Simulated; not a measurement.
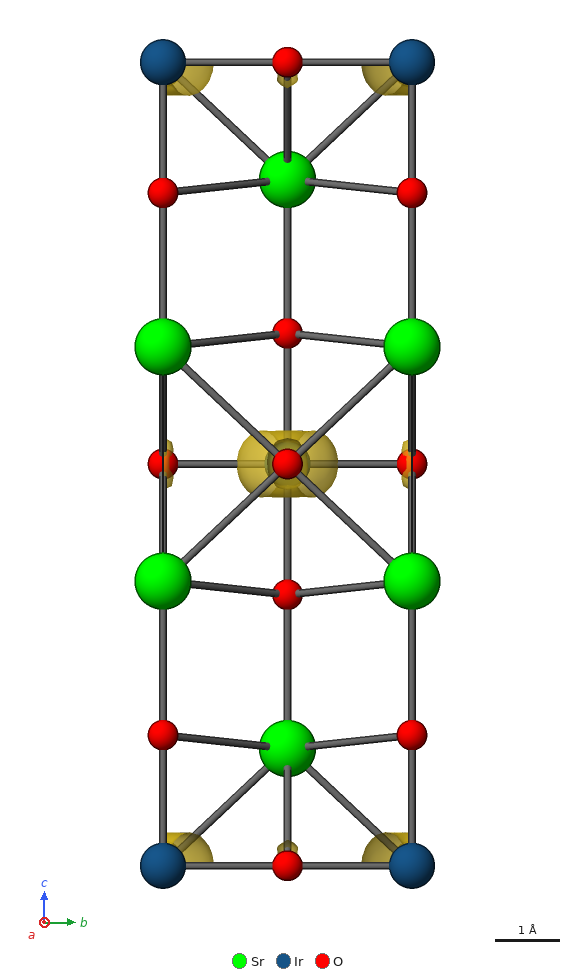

The picture shows: Sr2IrO4. Density of the Kohn–Sham states from 0.0 to +1.2 eV about the Fermi level (the empty states just over the Fermi level), scaled to one electron a cell: yellow surface at 0.15 1/Å³, in the conventional cell seen along the a axis.

Space group I4/mmm; the calculation finds a residual pressure of about 3 GPa at this fixed cell; spin-polarised. It comes out metallic at this level (no Hubbard term), which in such compounds can be an artefact. Net moment 0.3 μB in the 7-atom cell of the calculation; other magnetic orders weren't tried. Spin-orbit coupling, left out here, splits and shifts the levels of such heavy elements, by tenths of an eV up to several eV. The cell comes from a database of computed structures, not from a measurement.

The calculation used an electronic-structure code, DFT PBE, scalar-relativistic, plane waves, PAW.

In a PAW calculation such maps are meaningful between the atoms, not at the nuclei.

```
Sr Ir O
1.0
     3.91604    0.00000    0.00000
     0.00000    3.91604    0.00000
     0.00000    0.00000   12.64034
Sr Ir O
4 2 8
Direct
  0.50000 0.50000 0.14586
  0.00000 0.00000 0.64586
  0.00000 0.00000 0.35414
  0.50000 0.50000 0.85414
  0.00000 0.00000 0.00000
  0.50000 0.50000 0.50000
  0.50000 0.00000 0.00000
  0.00000 0.50000 0.50000
  0.00000 0.50000 0.00000
  0.50000 0.00000 0.50000
  0.50000 0.50000 0.33741
  0.00000 0.00000 0.83741
  0.00000 0.00000 0.16259
  0.50000 0.50000 0.66259
```

Question: Which atoms and orbitals make up these states?

Answer: Löwdin projections on the PAW files' atomic orbitals give Ir 5d (60 %) and O 2p (30 %).
- In space (atomic cells sized by Bader volumes) the density divides as Ir about 60 %, O about 40 % and Sr little.
- It nearly vanishes midway along the shortest O–Sr contact.
- Its net spin polarisation is −14 % (up less down).
- Little of the density lies between the atoms' surroundings.

Of two timed runs behind this (inputs of 7 atoms), the shorter took 36 s of wall time and the longer 2.2 min, on 2 threads of AMD EPYC (Zen 3). Launch command: `dft run input.yaml --threads 2 --pin off --max-ram 4096MiB --backend cpu --events-out ev --progress --plain --runs-dir out`. The hosts were shared, and the program was a development build.
